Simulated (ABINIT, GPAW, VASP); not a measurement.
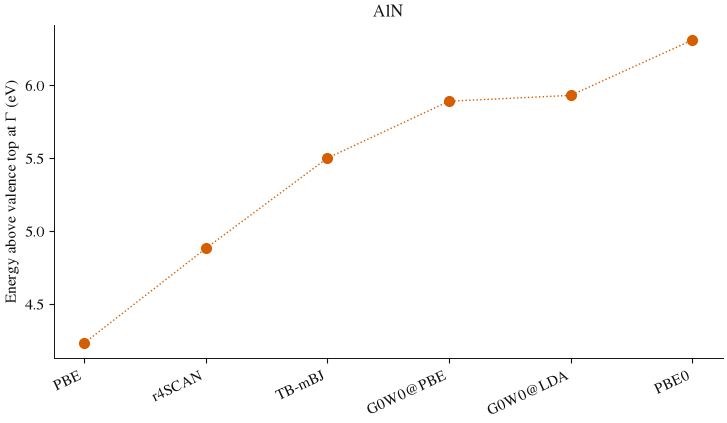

Lowest conduction level at Γ, counted from the valence-band top at Γ, by several methods on one cell of wurtzite AlN, space group P6_3mc (No. 186), 4 atoms in the cell; a = 3.113 Å, c = 4.981 Å (hexagonal axes). All runs are without spin-orbit coupling and carry no moments. The cell is at 5 GPa in PBE.

### How do the methods rank at Γ?

From low to high: PBE 4.23, r4SCAN 4.88, TB-mBJ 5.50, G0W0@PBE 5.89, G0W0@LDA 5.93, PBE0 6.31 eV. Too close to rank are G0W0@PBE against G0W0@LDA (different programs, potentials, meshes, cutoffs and GW settings).

```
  method  program  Γ (eV)
     PBE     GPAW    4.23
  r4SCAN     GPAW    4.88
  TB-mBJ   ABINIT    5.50
G0W0@PBE     VASP    5.89
G0W0@LDA     GPAW    5.93
    PBE0     VASP    6.31
```

Settings. PBE: GPAW PAW data sets (gpaw-data 1.2.1), 10×10×6 k mesh, 800 eV cutoff, Fermi-Dirac smearing of 0.05 eV (GPAW). r4SCAN: GPAW PAW data sets (gpaw-data 1.2.1), 7×7×4 k mesh, 800 eV cutoff, Fermi-Dirac smearing of 0.05 eV (GPAW 26.7.0). TB-mBJ: JTH PAW LDA v2.0, 8×8×5 k mesh, 844 eV cutoff, Fermi-Dirac smearing of 0.05 eV (ABINIT 10.8.3 (patched build)). G0W0@PBE: PBE, VASP PAW PBE potentials, release 64 (Al_GW, N_GW), 6×6×3 k mesh, 520 eV cutoff, Gaussian smearing of 0.01 eV (VASP 6.6.1), G0W0 with GW iterations 1, cutoff of the response function 260 eV, empty bands 250 and frequency points 72. G0W0@LDA: LDA, the program's PAW data sets (release 1.2.1) made for this functional, 5×5×3 k mesh, 600 eV cutoff, Fermi-Dirac smearing of 0.001 eV (GPAW 26.7.0), G0W0 with response cutoff 200 eV, frequency model plasmon pole and response bands 268, extrapolated in the response cutoff. PBE0: VASP PAW PBE potentials, release 64 (Al, N), 7×7×4 k mesh, 600 eV cutoff, Gaussian smearing of 0.01 eV (VASP).

These are six of the 37 methods that were run on this cell. Runs that lie over 0.07 eV from the median of the programs for their method weren't drawn. The runs come from different programs and meshes, which adds differences of its own. r4SCAN, TB-mBJ and PBE0: the PAW data sets were made with another functional. LDA, GGA and most meta-GGA functionals understate gaps. G0W0@PBE and G0W0@LDA: the k mesh is coarse, so the values aren't converged. TB-mBJ: the constant c of TB-mBJ comes from the pseudo density here, which moves gaps by up to 0.3 eV between sets of potentials. G0W0@PBE: bands, screening cutoff and mesh are small and nothing is extrapolated, so the quasiparticle values aren't converged. G0W0@LDA: the quasiparticle gap is taken among the few k points that were corrected. G0W0@LDA: the long-wavelength limit can be off by a per cent or two. The GW runs differ in bands or cutoffs. The GW values that aren't extrapolated fall short of the basis limit.

Cost (inputs of 4 atoms): PBE single point in GPAW, 58 s on one thread; r4SCAN band structure in GPAW, 4 min on one thread. The hosts were shared with other jobs, which can slow a run.
